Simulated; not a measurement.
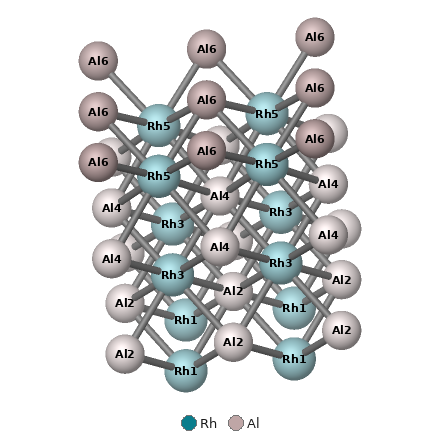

The system is N on an AlRh(100) slab cut from the Pm-3m phase (6 atoms of substrate and one adsorbate in a 1 × 1 cell); the picture shows it without the atoms that are moved over the map. One N atom a 1 × 1 cell is placed over a mesh of places on the rigid (1 0 0) surface, and only its height is relaxed. Places are given modulo a cell vector. The map is drawn in real space over the plane of the surface. The grid has 4 × 4 points. All energies are given in eV relative to the lowest grid point. The relaxed height changes by up to 0.8 Å between neighbouring points. With one adsorbate in each 1 × 1 cell, its nearest image is 3.0 Å away, so neighbouring adsorbates interact. Method: DFT PBEsol, scalar-relativistic, plane waves, PAW.

Range: place along a₁ from 0.00 to 0.75; place along a₂ from 0.00 to 0.75.

**What will the energy surface look like?**

The lowest grid point is at a fourfold hollow over a second-layer Rh atom, (2/4, 2/4) of the cell vectors. The highest grid point, the top site over a surface Al atom, (0/4, 0/4) of the cell vectors, lies 3.17 eV above the lowest. At the lowest point the adsorbate has 1 Rh at 1.99 Å as nearest neighbours, at the highest 1 Al at 1.84 Å. Its relaxed height above the top atom is 0.59 Å at the lowest and 1.84 Å at the highest point.

| place along a₂ ↓, place along a₁ → | 0/4 | 1/4 | 2/4 | 3/4 |
| --- | --- | --- | --- | --- |
| 3/4 | 2.95 | 2.58 | 0.22 | 2.58 |
| 2/4 | 1.02 | 0.22 | 0.00 | 0.22 |
| 1/4 | 2.95 | 2.58 | 0.22 | 2.58 |
| 0/4 | 3.17 | 2.95 | 1.02 | 2.95 |

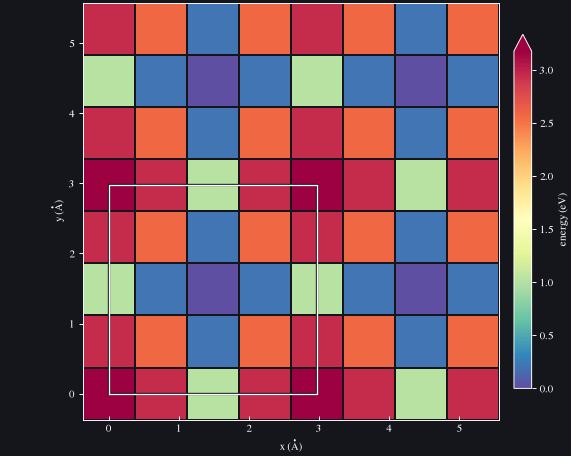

In the figure: one coloured cell a grid point, the outline of one cell of the 2 × 2 shown, one colour for all values above the top of the scale.
